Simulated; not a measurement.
**Rh: one change and its effect**

System: Rh (2 atoms in the cell).
Method of run A: Kohn-Sham DFT of a periodic cell, PBE0, built-in PAW, no spin polarisation.

The structure derives from a Materials Project entry. Text and figures count atoms from 1; the logs count them from 0 in places.

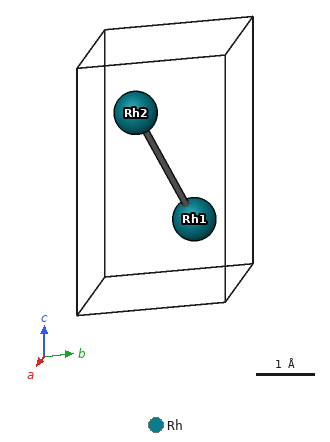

**Figure 1.** The input geometry (ball-and-stick view of the cell of the calculation, seen slightly off an axis; atoms are numbered from 1 in the order of the input). An atom can appear more than once, as a periodic image. Near neighbours in the periodic cell (some may lie outside the picture): Rh has 12 Rh at 2.72 to 2.73 Å.

Input file, run A:
```yaml
crystal:
  lattice:
    - [2.7309790422, 0.0, 0.0]
    - [-1.3654895211, 2.3650972278, 0.0]
    - [0.0, 0.0, 4.428489]
  atoms:
    - { symbol: Rh, position: [0.3333333333, 0.6666666667, 0.25] }
    - { symbol: Rh, position: [0.6666666667, 0.3333333333, 0.75] }
hamiltonian:
  xc: pbe0
  pseudopotentials: { kind: paw }
kpoints:
  mp_grid: { grid: [6, 6, 4] }
scf:
  occupations: { method: fermi_dirac, width: 0.05 }
output:
  forces: true
  stress: true
  eigenvalues: true
```

Hardware: 1 × NVIDIA H100 80GB HBM3, 2 threads of AMD EPYC (Zen 3), 1656 GiB of memory available, shared host.

Output, shortened to warnings, some set-up lines, iterations and results (run A):
```
Warning: output.stress: scf.convergence.dr2_threshold = 1e-7 eV (the SCF's general default) is looser than the 2e-10 eV advised for a printed stress (1e-10 eV for each atom of the cell: 2). What an SCF threshold leaves in a stress goes as its square root, and in the free energy as the threshold itself, and one threshold admits the most on a small cell: of the crystals measured, under no hybrid …
Warning: output.stress: scf.exx.energy_threshold = 1e-6 eV is looser than the 2e-8 eV advised for a stress under a hybrid functional (1e-8 eV for each atom of the cell: 2). Every SCF of the exchange loop can meet its threshold on dr2 while the loop round them stops early: no threshold on dr2 bounds what that leaves in the stress. Set scf.exx.energy_threshold to 2e-8 eV or tighter. The threshold …
Basis set: ecut = 420 eV, 573 PW (Γ), exchange–correlation on 40×40×60 points (8 copies of the dense FFT grid, shifted against one another)
Symmetry: 24 space group operations
k-points: 21 of 144
Initial density: superposition of atomic densities (neutral atoms: chi_scale 0, normalization atom), corrected by the library's trained network
[...]
SCF iter   1: F=—  HF=-12805.686574 eV  |F-HF|=—  |Δ(HF+E_count)|=         —  Δρ=1.52e-2  dr2=1.48e-2  ethr=1.77e-3  ⟨swp⟩=6.3  Hψ=1696  notcnv=0
SCF iter   2: F=—  HF=-12805.685442 eV  |F-HF|=—  |Δ(HF+E_count)|=   1.13e-3  Δρ=7.77e-3  dr2=4.09e-3  ethr=4.35e-5  ⟨swp⟩=2.9  Hψ=897  notcnv=0
SCF iter   3: F=—  HF=-12805.684953 eV  |F-HF|=—  |Δ(HF+E_count)|=   4.89e-4  Δρ=6.33e-4  dr2=3.02e-5  ethr=8.35e-8  ⟨swp⟩=3.3  Hψ=2038  notcnv=0
SCF iter   4: F=—  HF=-12805.684971 eV  |F-HF|=—  |Δ(HF+E_count)|=   1.78e-5  Δρ=2.30e-4  dr2=1.06e-5  ethr=8.35e-8  ⟨swp⟩=3.0  Hψ=1073  notcnv=0
SCF iter   5: F=—  HF=-12805.684968 eV  |F-HF|=—  |Δ(HF+E_count)|=   3.25e-6  Δρ=3.28e-5  dr2=8.74e-8  ethr=3.11e-8  ⟨swp⟩=2.0  Hψ=1826  notcnv=0
[... 21 lines ...]
SCF iter  10: F=-12807.843115 eV  HF=-12807.843115 eV  |F-HF|=1.36e-9  |Δ(HF+E_count)|=   2.38e-8  Δρ=3.35e-6  dr2=2.73e-9  ethr=1.82e-12  ⟨swp⟩=4.3  Hψ=1353  notcnv=0
SCF 4 converged in 10 iterations: F = -12807.843115 eV  dr2 = 2.73e-9
SCF iter   1: F=—  HF=-12807.843110 eV  |F-HF|=—  |Δ(HF+E_count)|=         —  Δρ=6.05e-6  dr2=9.14e-9  ethr=5.50e-9  ⟨swp⟩=3.8  Hψ=1026  notcnv=0
SCF iter   2: F=-12807.843110 eV  HF=-12807.843110 eV  |F-HF|=5.31e-10  |Δ(HF+E_count)|=   1.79e-8  Δρ=5.49e-6  dr2=2.48e-9  ethr=1.43e-11  ⟨swp⟩=3.9  Hψ=1219  notcnv=0
SCF 5 converged in 2 iterations: F = -12807.843110 eV  dr2 = 2.48e-9
  Residual-converged pass: ⟨swp⟩=2.4  Hψ=786  notcnv=0  max |occ|·‖R‖ = 2.3e-6 eV (tolerance 2.4e-6 eV)  dr2=2.47e-9  dr2_onsite=1.61e-10  max |Δocc| = 2.8e-13
hybrid outer 4: dexx = +2.044e-8 eV, tail = 6.99e-9 eV, Δε = 6.58e-4 eV (about 1.79e-4 eV left of the loop's levels), ΔF = 2.89e-18 eV/Å (tail 1.06e-18)
hybrid SCF converged: 4 outer / 19 inner (+7 warm-up), last move |dexx| = 2.04e-8 eV, tail = 6.99e-9 eV
Stability not checked: this state was not tested for a lower state beside it, because the functional holds exact exchange (a hybrid, or Hartree-Fock), whose exchange loop this test does not read (fock_operator; see scf.lower_state_search)
Free energy (F): -12807.843110 eV
Frozen-core exchange: fock
Harris-Foulkes:  -12807.843110 eV  (|F-HF|=5.31e-10)
Internal energy: -12807.840822 eV  (E = F + TS)
E sigma→0 (E₀):  -12807.841966 eV
Entropy (-TS):   -0.002288 eV (-1.144 meV/atom)
Fermi energy:    20.759955 eV
--- Per-component energies (eV) ---
  E_band       = -296.765648
  E_kinetic    = 1145.641208
  E_local      = -3219.599571  (includes V_loc(G=0)·N_el)
  E_nonlocal   = 706.420168
  E_hartree    = 1130.111556
  E_xc         = -341.581928
  E_vxc        = -428.259633  (∫ρ·V_xc dr)
  E_exx        = -137.648036  (= α·E_x^exact, valence–valence)
  E_paw        = -7138.648057  (= ΣΔE_a)
  E_vpaw       = -485.896386  (= ΣTr[D̂ρ^β])
  E_aug_tail   = 0.001744  (compensation charges beyond the density's cutoff)
  E_ewald      = -4951.499097
  E_core_change = -1.038808  (= ΣΔE_core)
  E_smearing   = -0.002288  (= −TS)
  E_closure    = -0.000000  (closes the sum)
  Σ components = -12807.843110   (vs F -12807.843110, Δ=0.00e0)
--- Forces (eV/Å), atoms counted from 1 ---
  atom   1  Rh    -0.00000000    -0.00000000     0.00000000
  atom   2  Rh    -0.00000000     0.00000000    -0.00000000
  max |Σ_I F_I| component: 2.31e-18 eV/Å
--- Stress (GPa, compression-positive) ---
      -12.206626       0.000000      -0.000000
        0.000000     -12.206626      -0.000000
       -0.000000      -0.000000     -19.943155
  P = ⅓ Tr σ = -14.7855 GPa (-147.855 kbar)
```

The input of run B differs as follows (lines with − go, lines with + come):
```diff
-  xc: pbe0
+  xc: hse06
```

How does run B compare with run A?

The total energies belong to different methods, so their difference says nothing on which is more stable or more accurate. The pressure goes from −14.79 to −14.51 GPa. The functional changes from PBE0 to HSE06. The SCF takes 18 iterations against 26.

Output, shortened to warnings, some set-up lines, iterations and results (run B):
```
Warning: output.stress: scf.convergence.dr2_threshold = 1e-7 eV (the SCF's general default) is looser than the 2e-10 eV advised for a printed stress (1e-10 eV for each atom of the cell: 2). What an SCF threshold leaves in a stress goes as its square root, and in the free energy as the threshold itself, and one threshold admits the most on a small cell: of the crystals measured, under no hybrid …
Warning: output.stress: scf.exx.energy_threshold = 1e-6 eV is looser than the 2e-8 eV advised for a stress under a hybrid functional (1e-8 eV for each atom of the cell: 2). Every SCF of the exchange loop can meet its threshold on dr2 while the loop round them stops early: no threshold on dr2 bounds what that leaves in the stress. Set scf.exx.energy_threshold to 2e-8 eV or tighter. The threshold …
Basis set: ecut = 420 eV, 573 PW (Γ), exchange–correlation on 40×40×60 points (8 copies of the dense FFT grid, shifted against one another)
Symmetry: 24 space group operations
k-points: 21 of 144
Initial density: superposition of atomic densities (neutral atoms: chi_scale 0, normalization atom), corrected by the library's trained network
[...]
SCF iter   1: F=—  HF=-12805.686439 eV  |F-HF|=—  |Δ(HF+E_count)|=         —  Δρ=1.52e-2  dr2=1.48e-2  ethr=1.77e-3  ⟨swp⟩=6.3  Hψ=1696  notcnv=0
SCF iter   2: F=—  HF=-12805.685307 eV  |F-HF|=—  |Δ(HF+E_count)|=   1.13e-3  Δρ=7.77e-3  dr2=4.09e-3  ethr=4.35e-5  ⟨swp⟩=2.9  Hψ=897  notcnv=0
SCF iter   3: F=—  HF=-12805.684819 eV  |F-HF|=—  |Δ(HF+E_count)|=   4.88e-4  Δρ=6.33e-4  dr2=3.03e-5  ethr=8.37e-8  ⟨swp⟩=3.3  Hψ=2038  notcnv=0
SCF iter   4: F=—  HF=-12805.684837 eV  |F-HF|=—  |Δ(HF+E_count)|=   1.78e-5  Δρ=2.30e-4  dr2=1.07e-5  ethr=8.37e-8  ⟨swp⟩=3.0  Hψ=1074  notcnv=0
SCF iter   5: F=—  HF=-12805.684833 eV  |F-HF|=—  |Δ(HF+E_count)|=   3.27e-6  Δρ=3.29e-5  dr2=8.77e-8  ethr=3.13e-8  ⟨swp⟩=2.0  Hψ=1826  notcnv=0
[... 11 lines ...]
SCF iter   2: F=—  HF=-12809.060163 eV  |F-HF|=—  |Δ(HF+E_count)|=   4.19e-7  Δρ=3.27e-5  dr2=3.22e-7  ethr=4.50e-9  ⟨swp⟩=3.0  Hψ=1013  notcnv=0
SCF iter   3: F=—  HF=-12809.060164 eV  |F-HF|=—  |Δ(HF+E_count)|=   8.87e-7  Δρ=4.52e-5  dr2=2.04e-7  ethr=1.82e-10  ⟨swp⟩=4.0  Hψ=1262  notcnv=0
SCF iter   4: F=—  HF=-12809.060164 eV  |F-HF|=—  |Δ(HF+E_count)|=   7.77e-8  Δρ=2.25e-5  dr2=4.22e-8  ethr=1.82e-10  ⟨swp⟩=3.4  Hψ=992  notcnv=0  defer=1
SCF iter   5: F=-12809.060164 eV  HF=-12809.060164 eV  |F-HF|=5.49e-10  |Δ(HF+E_count)|=   6.40e-9  Δρ=2.38e-6  dr2=1.47e-9  ethr=1.12e-10  ⟨swp⟩=3.4  Hψ=1100  notcnv=0  …
SCF 3 converged in 5 iterations: F = -12809.060164 eV  dr2 = 1.47e-9
  Residual-converged pass: ⟨swp⟩=3.0  Hψ=932  notcnv=0  max |occ|·‖R‖ = 2.2e-6 eV (tolerance 2.4e-6 eV)  dr2=1.47e-9  dr2_onsite=1.17e-10  max |Δocc| = 3.3e-11
hybrid outer 2: dexx = +1.630e-6 eV, tail = 1.18e-8 eV, Δε = 2.40e-3 eV (about 7.73e-5 eV left of the loop's levels)
hybrid SCF converged: 2 outer / 11 inner (+7 warm-up), last move |dexx| = 1.63e-6 eV, tail = 1.18e-8 eV
Stability not checked: this state was not tested for a lower state beside it, because the functional holds exact exchange (a hybrid, or Hartree-Fock), whose exchange loop this test does not read (fock_operator; see scf.lower_state_search)
Free energy (F): -12809.060164 eV
Frozen-core exchange: fock
Harris-Foulkes:  -12809.060164 eV  (|F-HF|=5.49e-10)
Internal energy: -12809.044363 eV  (E = F + TS)
E sigma→0 (E₀):  -12809.052264 eV
Entropy (-TS):   -0.015801 eV (-7.900 meV/atom)
Fermi energy:    20.725494 eV
--- Per-component energies (eV) ---
  E_band       = -283.051528
  E_kinetic    = 1145.821903
  E_local      = -3220.698257  (includes V_loc(G=0)·N_el)
  E_nonlocal   = 706.820740
  E_hartree    = 1130.805934
  E_xc         = -353.085624
  E_vxc        = -439.639043  (∫ρ·V_xc dr)
  E_exx        = -123.719922  (= α·E_x^exact, valence–valence)
  E_paw        = -7142.454172  (= ΣΔE_a)
  E_vpaw       = -489.531547  (= ΣTr[D̂ρ^β])
  E_aug_tail   = 0.001745  (compensation charges beyond the density's cutoff)
  E_ewald      = -4951.499097
  E_core_change = -1.037614  (= ΣΔE_core)
  E_smearing   = -0.015801  (= −TS)
  E_closure    = 0.000001  (closes the sum)
  Σ components = -12809.060164   (vs F -12809.060164, Δ=1.82e-12)
--- Forces (eV/Å), atoms counted from 1 ---
  atom   1  Rh     0.00000000    -0.00000000     0.00000000
  atom   2  Rh     0.00000000     0.00000000    -0.00000000
  max |Σ_I F_I| component: 2.89e-18 eV/Å
--- Stress (GPa, compression-positive) ---
      -12.062376       0.000000      -0.000000
        0.000000     -12.062376      -0.000000
       -0.000000      -0.000000     -19.392944
  P = ⅓ Tr σ = -14.5059 GPa (-145.059 kbar)
```

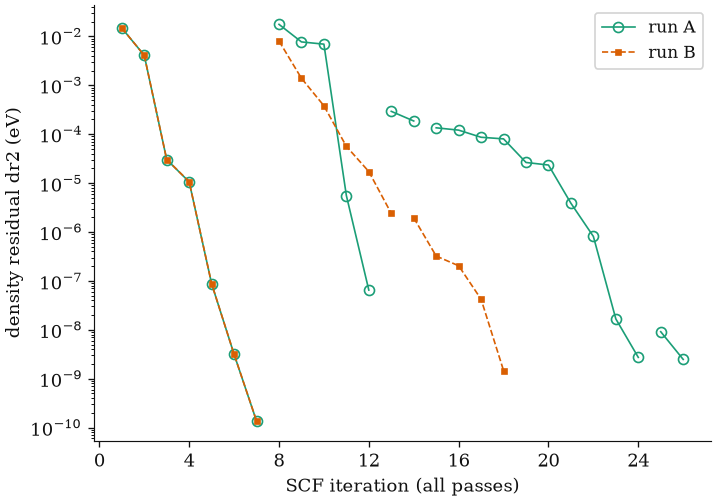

**Figure 2.** Convergence of the two runs: density residual dr2 against the SCF iteration. A break in a curve parts two SCF passes. Run A takes 26 iterations in all, and run B takes 18.

The two runs side by side:

| quantity | run A | run B |
| --- | --- | --- |
| outcome | converged | converged |
| free energy per atom (eV) | −6403.9216 | −6404.5301 |
| energy per atom, smearing taken to zero (eV) | −6403.9210 | −6404.5261 |
| gap on the mesh (eV) | 0.00 | 0.00 |
| pressure (GPa) | −14.79 | −14.51 |
| largest force (eV/Å) | 0.000 | 0.000 |
| SCF iterations | 26 | 18 |
| irreducible k-points | 21 | 21 |
| plane waves at Γ | 573 | 573 |
| wall time (shared host) | 26 s | 28 s |

For both runs: Warnings: the exchange loop's threshold is looser than advised for the stress; the SCF threshold is looser than advised for the printed stress. For run A: The cell is under a tension of 14.8 GPa at this level, so it is not at its volume of zero pressure. For run B: The cell is under a tension of 14.5 GPa at this level, so it is not at its volume of zero pressure.
